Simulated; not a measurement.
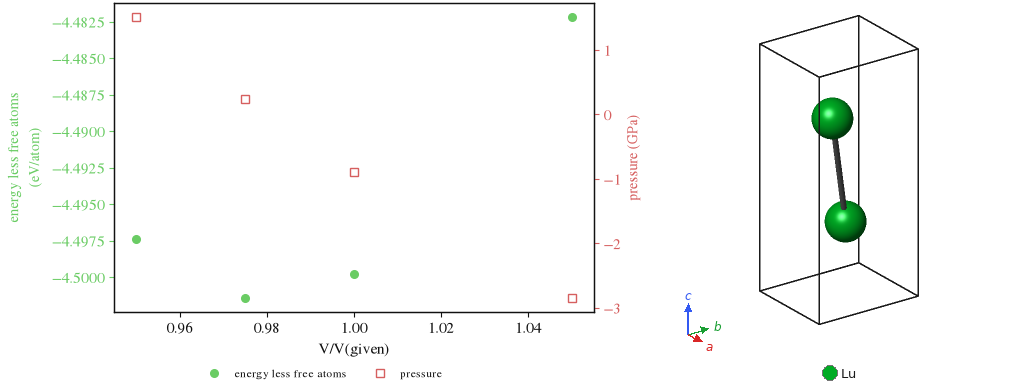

The figure shows the energy less free atoms and pressure against V/V(given) for Lu, space group P6_3/mmc (No. 194). The conventional cell is drawn beside the plot.

Cell as given: a = 3.510 Å, b = 3.510 Å, c = 5.567 Å, α = 90.00°, β = 90.00°, γ = 120.00°; 2 atoms.

Method: periodic Kohn-Sham DFT of a crystal at fixed atoms, scaled to the stated factor times the given cell; pressure positive in compression, energy less spherical unpolarised free atoms. Level: PBE.

```tsv
setting	value
method	all-electron LAPW
relativity	scalar
k mesh	13×13×8
occupations	Fermi–Dirac
smearing width	0.03 eV
basis error target	0.5 (meV/atom)
nucleus	Gaussian
```

V(given) is 29.69 Å³/atom.

The point at V/V(given) 1.025 is left out of the plot. What does the calculation give there?

```tsv
V/V(given)	energy less free atoms (eV/atom)	pressure (GPa)
1.025	-4.4932	-1.922
```

Limits of the calculation: no spin-orbit coupling on heavy atoms; the atomic fractions, and in a volume scan the shape, are frozen while scaling, which makes layered, chain and framework solids too stiff.

Run times: 5 timed runs behind this (inputs of 2 atoms) needed 40 to 50 s of wall time each (median 42 s), on one thread (processor not recorded). Launch command: `dft run input.yaml --threads 1 --pin off --max-ram 2048MiB --backend cpu --events-out ev --progress --plain --runs-dir out`. The program was a development build.
